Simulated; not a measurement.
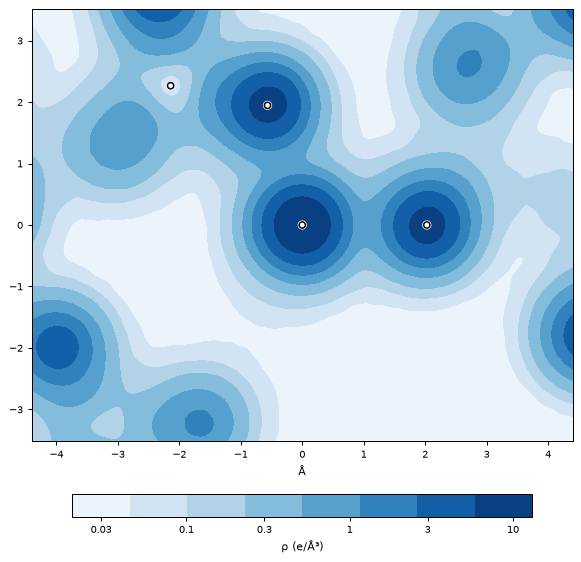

A point defect in SiO2, in a 48-site supercell (relaxed): valence pseudo-density, on a plane through the defect site (centre) and two of its neighbours; periodic copies of the defect may show near the edges. Circles mark nuclei.

Host space group I-42d; k mesh 2×2×2, Gaussian smearing of 0.05 eV; spin-polarised. The whole host distorts in the relaxation (its database cell isn't a minimum at this level), so more than the defect changes. Periodic copies of the defect are only 9.5 Å apart, so its states may overlap. The defect started at one place with small seeded moments; other sites and spin states weren't tried.

Level of theory: DFT PBE, scalar-relativistic, plane waves, PAW.

Question: Which defect is it: a silicon vacancy, interstitial H or In on a silicon site?

Answer: In on a silicon site: the site holds an atom whose density differs from that of its host twins. Counted by group (filled d shells left out), the cell holds 1 valence electron fewer than the perfect one, and a moment of 1.0 μB.

Run times: 4 min (neutral defect) and 12 s (perfect supercell), on 4 threads of Arm Neoverse V1, with other jobs on the host.
